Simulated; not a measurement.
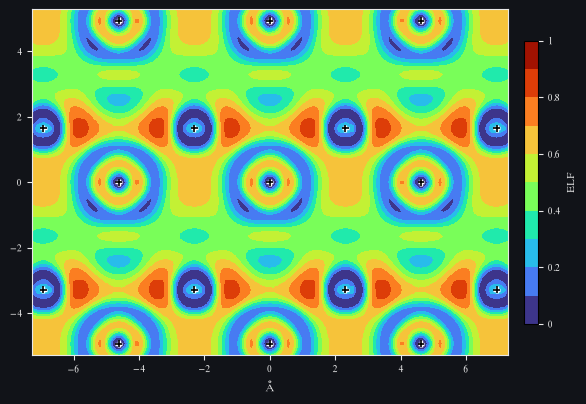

The ELF on a plane through atoms (crosses mark nuclei in the plane).

Level of theory: DFT PBEsol, scalar-relativistic, plane waves, PAW.

Candidates:
A. TiAl, a = 2.85 Å, b = 2.85 Å, c = 13.86 Å, α = 90.00°, β = 90.00°, γ = 60.00°. Space group P-6m2; a cell that goes back to a database of computed crystals (as listed there, or changed since), not necessarily the ambient phase; computed without spin polarisation.
B. AlAs, a = 5.68 Å, b = 5.68 Å, c = 5.68 Å, α = 90.00°, β = 90.00°, γ = 90.00°. Space group F-43m; a cell that goes back to a database of computed crystals (as listed there, or changed since), not necessarily the ambient phase.
C. CdS, a = 10.09 Å, b = 10.09 Å, c = 10.09 Å, α = 109.47°, β = 109.47°, γ = 109.47°. Space group P1; not relaxed (largest force 1.5 eV/Å).

Question: Which candidate gave the map?

Answer: Candidate A: TiAl on the (11̄0) plane of the calculation cell, which holds Ti and Al. Ti–Al (2.84 Å): the ELF is about 0.40 at the midpoint.

Wall times: PBEsol cell relaxation (2 atoms), 1.1 s on 4 threads; PBEsol single point (2 runs, 6 to 32 atoms), 48 to 85 s each on 2 to 4 threads. They ran on various AMD EPYC, Arm Neoverse and Intel Xeon processors. The times give a sense of scale, and aren't a controlled comparison. The hosts were shared with other jobs. The program was a development build.
